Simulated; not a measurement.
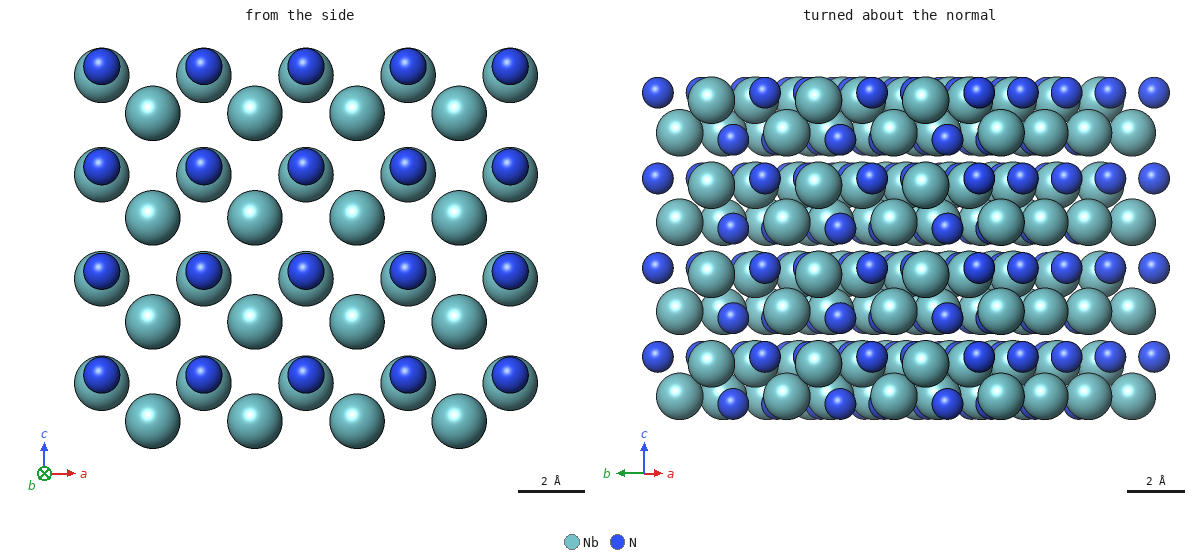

A spheres-only picture of a periodic slab, seen from the side and turned about the normal. The surface normal points up in side views; the vacuum is left out. 4×3 cells are drawn in the plane, with atoms at the edges repeated.

The cell holds 8 Nb, 8 N. The slab was cut from bulk NbN (Fm-3m).

### Give the termination of both faces.

The top face ends in N and Nb, the bottom face in N and Nb. The two faces are alike.

### What is the thickness of the slab?

About 11 Å from the lowest to the highest atom.

### Give the sequence of planes from the top.

Eight planes: NbN / NbN / NbN / NbN / NbN / NbN / NbN / NbN.

### Which lattice plane is parallel to the surface?

(1 1 0).

Level of theory and settings: DFT PBEsol, scalar-relativistic, plane waves, PAW, plane waves up to 420 eV, an 11×8×1 grid in reciprocal space, Gaussian smearing of 0.1 eV, no spin polarisation.

### Give the work function of each face.

3.69 eV on both faces.

Its origin is a structure based on an entry of the Crystallography Open Database, from which, or from its relaxed cell, a slab was cut. The atoms were relaxed in a fixed cell with DFT PBEsol, scalar-relativistic, plane waves, PAW.

Timing: the PBEsol relaxation behind this (16 atoms in its input) took 8.5 min (wall time) on 2 threads of Arm Neoverse V2, with a peak memory of 1.1 GiB. Launch command: `dft run input.yaml --threads 2 --pin off --max-ram 5120MiB --backend cpu --events-out ev --progress --plain --runs-dir out`. The host was shared, and the program was a development build.
